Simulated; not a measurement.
## Run report: InP, band-structure calculation

InP (F-43m, 2 atoms in the cell), computed with DFT, PBE, plane waves, PAW, no spin polarisation.

The structure derives from an entry of the Crystallography Open Database. The geometry comes from this level: r2SCAN (a point of a series of strains). Figures and captions count atoms from 1; the log counts them from 0 in places.

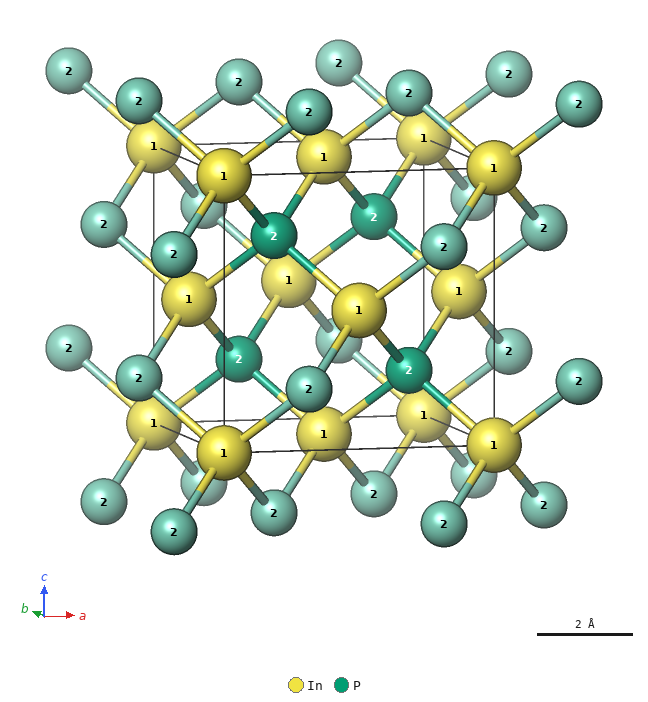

Fig. 1: The structure as given in the input (ball-and-stick view of the cell 4 times as large as that of the calculation, set on its symmetry axes, seen slightly off an axis; neighbours outside the cell are drawn fainter; atoms are numbered from 1 in the order of the input). Near neighbours in the crystal (not all of them lie inside the picture): In has 4 P at 2.56 Å; P has 4 In at 2.56 Å.

## Input
```yaml
crystal:
  lattice:
    - [0.0, 2.9538133435, 2.9538133435]
    - [2.9538133435, 0.0, 2.9538133435]
    - [2.9538133435, 2.9538133435, 0.0]
  atoms:
    - { symbol: In, position: [0.0, 0.0, 0.0] }
    - { symbol: P, position: [0.25, 0.25, 0.25] }
kpoints:
  mp_grid: { grid: [8, 8, 8] }
  band_path:
    path:
      - [0.0, 0.0, 0.0]
      - [-0.5, -0.5, 0.0]
      - [-0.375, -0.375, 0.25]
      - [-0.375, 0.0, 0.375]
      - [0.0, 0.0, 0.5]
      - [-0.5, -0.25, 0.25]
    npoints: 1
hamiltonian:
  xc: pbe
scf:
  occupations: { method: fermi_dirac, width: 0.02 }
  n_extra_bands: 4
output:
  forces: true
  stress: true
  eigenvalues: true
  write_density: true
  write_potential: true
  elf: true
  volumetric_format: npy
```

Run as:
```bash
dft run input.yaml --threads 4 --pin off --max-ram 4608MiB --backend cpu --events-out ev --progress --plain --runs-dir out
```

## The program's output
```
scf.n_extra_bands = 4 over 9 filled bands (N_el = 18.0): the run solves 13 bands
Engine: dft, aarch64-unknown-linux-gnu
Pseudopotentials: kind: paw
Pseudopotential: In, paw, valence charge 13, recommended cutoff 420 eV (normal), In.paw
Pseudopotential: P, paw, valence charge 5, recommended cutoff 420 eV (normal), P.paw
Functional definition: PBE
  parameter kappa = 0.804
  parameter beta = 0.06672455060314922
  exchange = pbe_x(kappa = kappa, mu = beta*pi^2/3)
  correlation = pbe_c(beta = beta)
Crystal: 2 atoms, lattice volume = 51.544 Å³
Basis set: ecut = 420 eV, 965 PW (Γ), exchange–correlation on 60×60×60 points (8 copies of the dense FFT grid, shifted against one another)
Bands: 13, of which v1, the nominal top of the filled ones, is band 9 counted from 1 (8 counted from 0)
Symmetry: 24 space group operations
Space group: F-43m (ITA 216), of the structure as read, at distance tolerance 3.7e-5 Å
k-points: 29 of 512 (time reversal used)
Non-local potential: In, projectors of the file, l = 0: 2, l = 1: 2, l = 2: 2, l = 3: 2
Non-local potential: P, projectors of the file, l = 0: 2, l = 1: 2, l = 2: 2
PAW form: soft (Blöchl's): semilocal exchange-correlation on the pseudo side does not see the compensation charge
PAW one-centre angular grid: In, 590 points (default); XC on 64 Gauss nodes
PAW one-centre angular grid: P, 110 points (default); XC on 64 Gauss nodes
Initial density: superposition of atomic densities (neutral atoms: chi_scale 0, normalization atom), corrected by the library's trained network
Initial wavefunctions: pseudopotential atomic-orbital guess
Functional: x = pbe(κ = 0.804, μ = 0.2195149727645171), c = pbe(β = 0.06672455060314922)
SCF iter   1: F=—  HF=-6354.001973 eV  |F-HF|=—  |Δ(HF+E_count)|=         —  Δρ=1.94e-3  dr2=4.18e-3  ethr=1.77e-3  ⟨swp⟩=6.7  Hψ=2610  notcnv=0
preconditioner: auto → none  [insulator: Δε(μ)=0.571 eV  Ē_g=14.652 eV  σ=0.020 eV  W_gap=1.00  n_scr=14 (ndim 8)  ℏωp=21.9 eV  f_vac=0.023  D(μ)=0.00/eV (n_scr^D=0)  ε∞_Penn≈3.2]
SCF iter   2: F=—  HF=-6353.999841 eV  |F-HF|=—  |Δ(HF+E_count)|=   2.13e-3  Δρ=1.18e-3  dr2=7.13e-4  ethr=2.32e-5  ⟨swp⟩=2.9  Hψ=1077  notcnv=0
SCF iter   3: F=—  HF=-6353.999654 eV  |F-HF|=—  |Δ(HF+E_count)|=   1.88e-4  Δρ=3.55e-4  dr2=6.65e-5  ethr=3.96e-6  ⟨swp⟩=2.0  Hψ=650  notcnv=0
SCF iter   4: F=—  HF=-6353.999706 eV  |F-HF|=—  |Δ(HF+E_count)|=   5.20e-5  Δρ=1.12e-4  dr2=5.08e-6  ethr=3.69e-7  ⟨swp⟩=2.0  Hψ=646  notcnv=0
SCF iter   5: F=—  HF=-6353.999709 eV  |F-HF|=—  |Δ(HF+E_count)|=   3.07e-6  Δρ=6.70e-5  dr2=2.14e-6  ethr=2.82e-8  ⟨swp⟩=2.0  Hψ=638  notcnv=0
SCF iter   6: F=-6353.999708 eV  HF=-6353.999708 eV  |F-HF|=7.58e-9  |Δ(HF+E_count)|=   5.06e-7  Δρ=7.03e-6  dr2=2.17e-8  ethr=5.56e-10  ⟨swp⟩=11.2  Hψ=3593  notcnv=0
SCF 1 converged in 6 iterations: F = -6353.999708 eV  dr2 = 2.17e-8
  greatest PAW one-centre occupation: 0.981 electrons in one spin orbital (limit 2), on the In atom at site 0 (counted from 0), in its partial waves of l = 2
NSCF: frozen V_eff on 6 k-points
SCF converged after 6 iterations
Free energy (F): -6353.999708 eV
Harris-Foulkes:  -6353.999708 eV  (|F-HF|=7.58e-9)
Internal energy: -6353.999708 eV  (E = F + TS)
E sigma→0 (E₀):  -6353.999708 eV
Fermi energy:    7.002040 eV
--- Per-component energies (eV) ---
  E_band       = -56.455351
  E_kinetic    = 313.018312
  E_local      = -1412.575833  (includes V_loc(G=0)·N_el)
  E_nonlocal   = 401.393094
  E_hartree    = 556.783766
  E_xc         = -276.362533
  E_vxc        = -159.551199  (∫ρ·V_xc dr)
  E_paw        = -4725.182850  (= ΣΔE_a)
  E_vpaw       = -312.311322  (= ΣTr[D̂ρ^β])
  E_aug_tail   = 0.000029  (compensation charges beyond the density's cutoff)
  E_ewald      = -1211.073693
  E_smearing   = -0.000000  (= −TS)
  E_closure    = 0.000000  (closes the sum)
  Σ components = -6353.999708   (vs F -6353.999708, Δ=0.00e0)
--- Forces (eV/Å), atoms counted from 1 ---
  atom   1  In     0.00000000     0.00000000     0.00000000
  atom   2  P     -0.00000000     0.00000000    -0.00000000
  max |Σ_I F_I| component: 1.11e-16 eV/Å
--- Stress (GPa, compression-positive) ---
        1.649618       0.000000      -0.000000
        0.000000       1.649618       0.000000
       -0.000000       0.000000       1.649618
  P = ⅓ Tr σ = 1.6496 GPa (16.496 kbar)
--- Band table (eV; the first three rows and the last of 29) ---
  k-point 0: bands = ["-7.4429", "-7.4429", "-7.4429", "-7.3023", "-7.3023", "-4.6583", "6.6983", "6.6983", "6.6983", "7.2838", "10.7875", "10.7875", "10.7875"]
  k-point 1: bands = ["-7.4599", "-7.4360", "-7.4360", "-7.3022", "-7.3022", "-4.4866", "5.1565", "6.5198", "6.5198", "8.2607", "10.9214", "11.0560", "11.0560"]
  k-point 2: bands = ["-7.4992", "-7.4214", "-7.4214", "-7.2998", "-7.2998", "-4.0075", "3.3046", "6.1621", "6.1621", "8.4280", "11.4717", "11.4717", "11.9518"]
  k-point 28: bands = ["-7.5824", "-7.3876", "-7.3541", "-7.3209", "-7.2883", "-2.3137", "1.1970", "3.8456", "3.8939", "10.9821", "10.9877", "12.2089", "12.9043"]
```

## File rho_z.tsv
```
# z_ang	rho[e/angstrom^3]
# format = dft-planar-average/11
# lattice	0.000000000	2.953813343	2.953813343
# lattice	2.953813343	0.000000000	2.953813343
# lattice	2.953813343	2.953813343	0.000000000
# sites	2
# site	49	0.000000000	0.000000000	0.000000000
# site	15	1.476906672	1.476906672	1.476906672
0.000000	8.793495e-1
0.139244	8.711951e-1
0.278488	8.032811e-1
0.417732	6.976026e-1
0.556976	5.801732e-1
0.696220	4.720407e-1
0.835465	3.851581e-1
0.974709	3.220652e-1
1.113953	2.786890e-1
1.253197	2.489184e-1
1.392441	2.275705e-1
1.531685	2.102412e-1
1.670929	1.928827e-1
1.810173	1.731934e-1
1.949417	1.517137e-1
2.088661	1.307774e-1
2.227906	1.126833e-1
2.367150	9.875074e-2
2.506394	8.940908e-2
2.645638	8.490925e-2
2.784882	8.597839e-2
2.924126	9.415208e-2
3.063370	1.126895e-1
3.202614	1.478933e-1
3.341858	2.082401e-1
3.481102	3.001436e-1
3.620347	4.228993e-1
3.759591	5.656961e-1
3.898835	7.075132e-1
4.038079	8.206515e-1
```

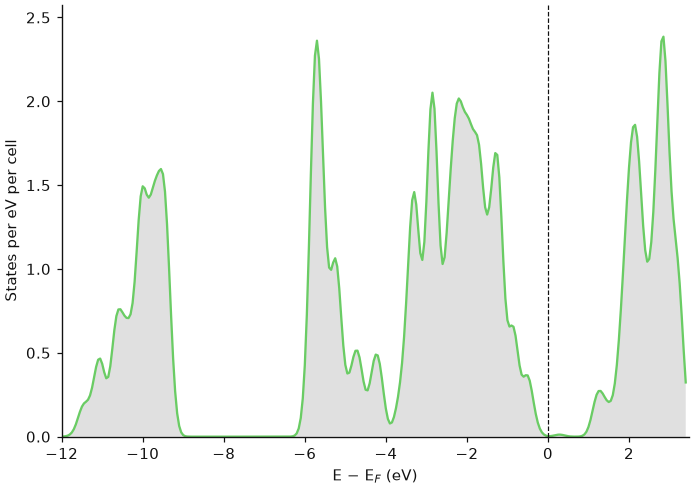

Fig. 2: Density of states (the curve is built from the levels of the k mesh with Gaussians 0.3 eV wide, which also blur the band edges), with energies from the Fermi level. Small ripples come from the finite k-point mesh.

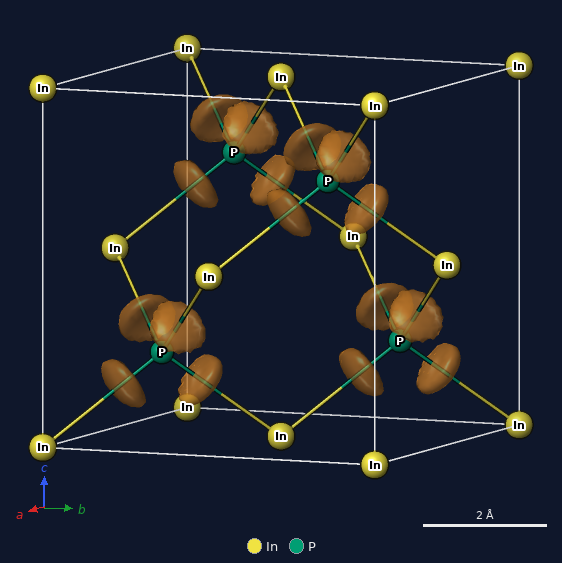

Fig. 3: Isosurface of the ELF at 0.85 (orange), seen slightly off an axis. Core shells and regions of very low density are left out. Sticks mark near contacts. The outline is the cell set on symmetry axes. Values along some short contacts: In–P (2.56 Å): the ELF is about 0.55 at the midpoint. The plotted fields are those of the smooth pseudo-waves, so they aren't physical inside the PAW spheres.

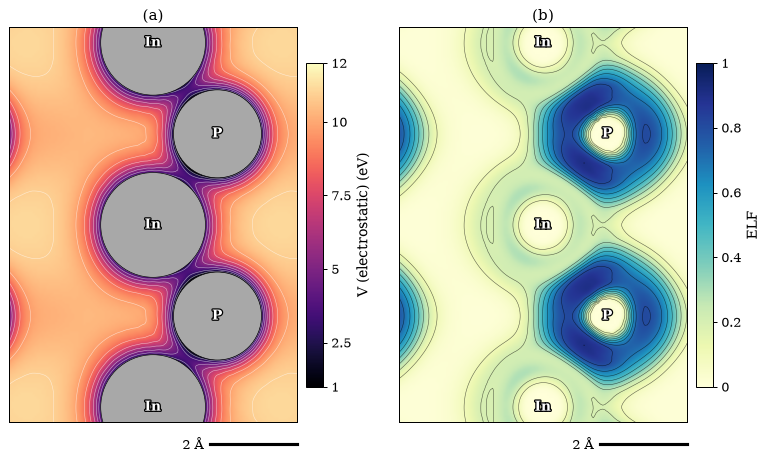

Fig. 4: (a) electrostatic potential (local pseudopotential plus Hartree) felt by an electron; (b) electron localisation function on the (011) plane of the conventional cell. Grey discs, where drawn, cover atomic cores. In–P (2.56 Å): the ELF is about 0.55 at the midpoint. Outside the cores the potential energy rises away from the atoms and is highest about 2.5 Å from the nearest atoms; outside the discs it spans about 10 eV, and its zero is arbitrary.

## Key numbers

- outcome: converged
- space group (tolerance 0.01 Å): F-43m (216)
- electrons treated: 18
- free energy: −6353.9997 eV
- Fermi energy: 7.002 eV
- band gap: 0.59 eV
- pressure: 1.65 GPa
- largest force (length of the vector): under 0.001 eV/Å
- hardware: 4 threads of Arm Neoverse N1, 54 GiB of memory available, shared host
- wall time: 1.9 s (CPU time 5.8 s)
- peak memory: 0.33 GiB
